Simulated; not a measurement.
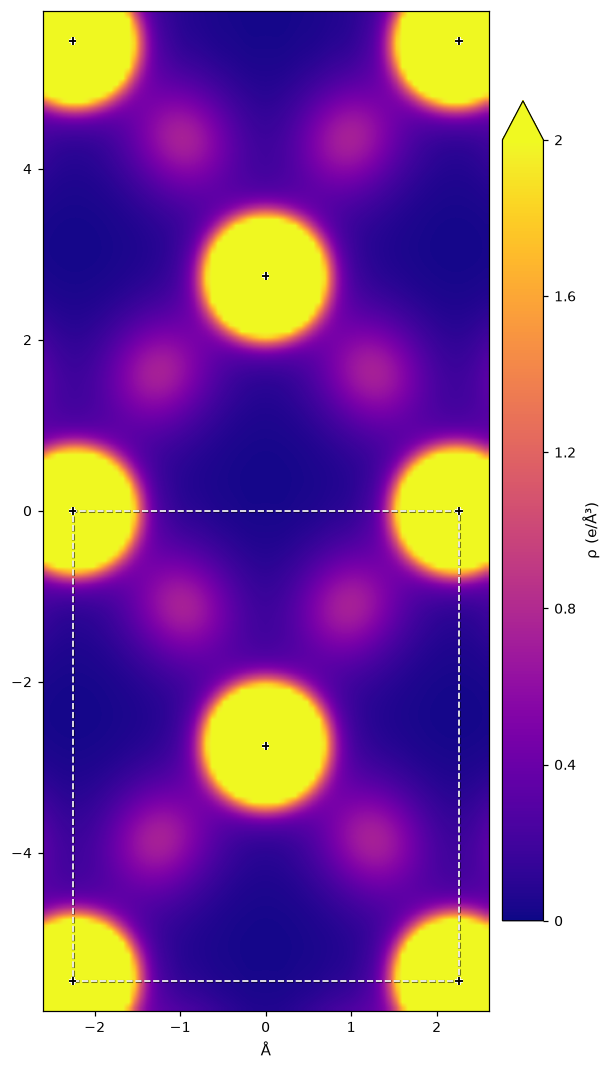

The valence charge density (pseudo) on a plane through atoms (crosses mark nuclei in the plane).

All numbers below come from DFT, PBE, plane-wave PAW, default files, scalar-relativistic, frozen cores.

Candidates:
A. SiO$_{2}$, a = 5.07 Å, b = 5.07 Å, c = 8.56 Å, α = 90.00°, β = 90.00°, γ = 120.00°. Space group P6₃22; a cell that goes back to a database of computed crystals (as listed there, or changed since), not necessarily the ambient phase; computed pressure about 4 GPa in this cell.
B. ZrO$_{2}$, a = 5.15 Å, b = 5.20 Å, c = 5.32 Å, α = 90.00°, β = 99.16°, γ = 90.00°. Space group P2₁/c; computed pressure about 5 GPa in this cell.
C. TiO$_{2}$, a = 4.51 Å, b = 5.50 Å, c = 4.94 Å, α = 90.00°, β = 90.00°, γ = 90.00°. Space group Pbcn; not relaxed (largest force 0.7 eV/Å); computed pressure about 7 GPa in this cell; computed without spin polarisation.

Which system is this?

Answer. Candidate C: TiO$_{2}$ on the (001) plane of the conventional cell, which holds Ti.

Cost: 3 timed runs behind this (inputs of 12 atoms) needed 6.6 to 39 s of wall time each, on one thread of AMD EPYC 9R14 (Zen 4). Launch command: `dft run input.yaml --threads 1 --pin off --max-ram 3072MiB --backend cpu --events-out ev --progress --plain --runs-dir out`. The hosts were shared, so the times are rough. The program was a development build.
